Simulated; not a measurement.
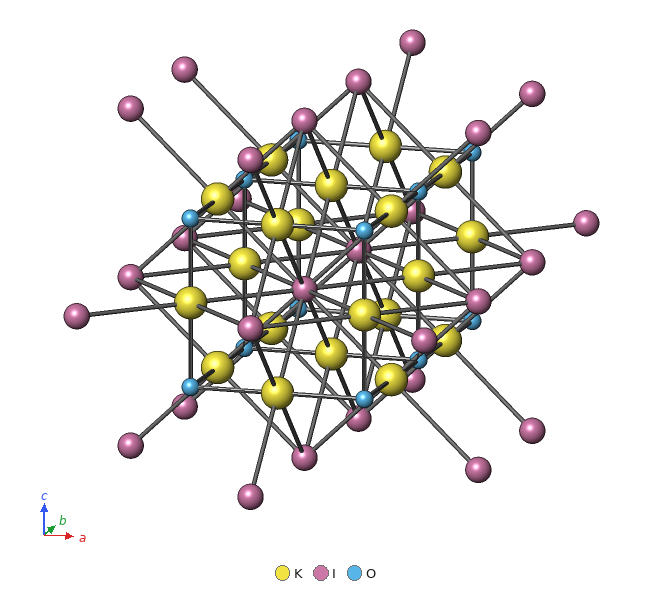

The structure above is drawn in ball-and-stick style and viewed slightly off an axis. 1×2×1 cells are drawn; the solid outline is the conventional unit cell. Some neighbours outside the box are added. Cell: a = 5.283 Å, b = 5.283 Å, c = 5.019 Å, α = 90.00°, β = 90.00°, γ = 90.00°.

- Chemical formula K3IO.
- The atoms follow space group P4/mmm (No. 123); the Bravais lattice is primitive tetragonal.
- Counting shared atoms by their share gives 3 K, 1 I, 1 O, or 5 atoms.
- Each I atom has twelve K in a cuboctahedral arrangement at about 3.6 to 3.7 Å around it. Around each O lie six K in an octahedral arrangement at about 2.5 to 2.6 Å.
- The bonds build a three-dimensional framework.

The cell started as a structure as deposited in the Crystallography Open Database. The cell was then strained or its atoms displaced on purpose. An electronic-structure calculation with the program was run on it.

Timing: the LDA single point behind this (5 atoms in its input) took 19 s (wall time) on one thread (processor not recorded). The program was a development build.
